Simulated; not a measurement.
Consider MoSe2 (slab).

Input file:

```
crystal:
  lattice:
    - [3.2824571542, 0.0, 0.0]
    - [-1.6412285771, 2.8426912824, 0.0]
    - [0.0, 0.0, 32.6959659625]
  atoms:
    - { symbol: Se, position: [0.3333333333, 0.6666666667, 0.4487723094] }
    - { symbol: Mo, position: [0.6666666667, 0.3333333333, 0.5] }
    - { symbol: Se, position: [0.3333333333, 0.6666666667, 0.5512276906] }
  periodic: [true, true, false]
basis:
  ecutwfc: 420
kpoints:
  mp_grid: { grid: [9, 9, 1] }
  band_path:
    path: [[0.0, 0.0, 0.0], [0.5, 0.0, 0.0], [0.3333333333, 0.3333333333, 0.0]]
    npoints: 1
hamiltonian:
  xc: hse06
scf:
  occupations: { method: fixed }
  n_extra_bands: 6
output:
  eigenvalues: true
  write_density: true
  write_potential: true
  elf: true
  volumetric_format: npy
```

Launched as:

```sh
dft run input.yaml --threads 4 --pin off --max-ram 10240MiB --backend cpu --events-out ev --progress --plain --runs-dir out
```

Computed without spin polarisation.

The calculation used an electronic-structure code, DFT HSE06, scalar-relativistic, plane waves, PAW.

Question: What can the converged valence pseudo-density and electron localisation function tell about the bonding?

Answer: Mo–Se (2.53 Å): the density is about 0.54 e/Å³ at the midpoint; the ELF is about 0.50 at the midpoint.

Question: Does the calculation make it a metal, or give it a gap?

Answer: It is gapped, with a Kohn–Sham gap of 2.0 eV on the k-point mesh, an upper bound to the gap of this method.

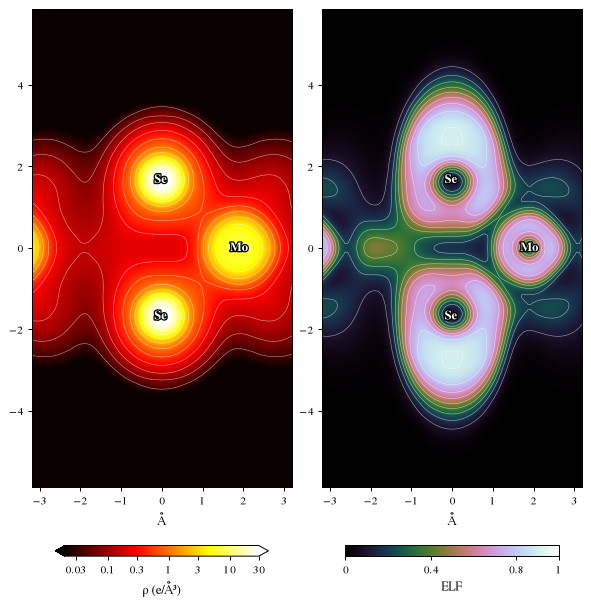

Computed valence pseudo-density and electron localisation function on the (110) plane of the calculation cell, a cut from vacuum to vacuum, in this order. 

The density is the valence pseudo-density of a PAW calculation; it isn't the true density close to the nuclei.

The run behind this (3 atoms in its input) took 12 min of wall time on 4 threads of Intel Xeon at 2.5 GHz (Skylake/Cascade Lake), with a peak memory of 6.8 GiB. The host was shared with other jobs. The program was a development build.
